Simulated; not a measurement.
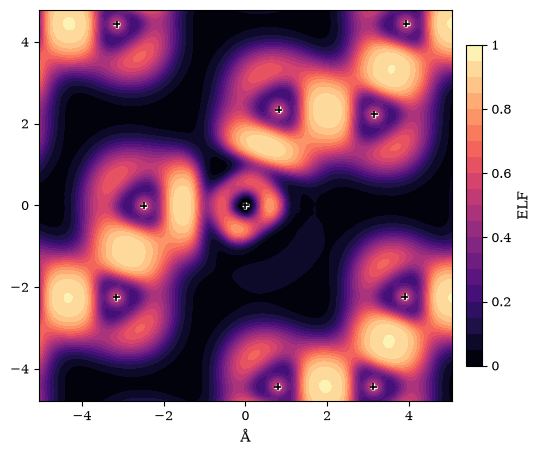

The electron localisation function on a plane through atoms (crosses mark nuclei in the plane).

Theory: DFT PBEsol, scalar-relativistic, plane waves, PAW.

Candidates:
A. TiSi31 (cell with a defect), a = 9.41 Å, b = 9.41 Å, c = 9.41 Å, α = 109.47°, β = 109.47°, γ = 109.47°. The program warned that a starting moment wasn't kept; spin-polarised, but the moments vanished.
B. W3O8, a = 6.51 Å, b = 10.16 Å, c = 3.78 Å, α = 90.00°, β = 90.00°, γ = 90.00°. Space group Cmmm; changed on purpose from its base cell (strain +0.0050 x Voigt [1, -1, 0, 0, 0, 0], atoms carried along).

Which system is this?

Candidate A: TiSi31 on the (011̄) plane of the calculation cell, which holds Ti and Si. Si–Si (2.34 Å): the ELF peaks at about 0.95 between the atoms (a shared electron pair). Ti–Si (2.48 Å): the ELF peaks at about 0.95 in the valence shell of Si, 0.9 Å from its nucleus, and is about 0.80 at the midpoint.

Wall-clock times: PBEsol single point (11 atoms), 23 s on 4 threads of Arm Neoverse V2; PBEsol relaxation (32 atoms), 3.2 min on 4 threads of Arm Neoverse V1. This isn't a like-for-like benchmark. The hosts were shared, so the times are rough. The program was a development build.
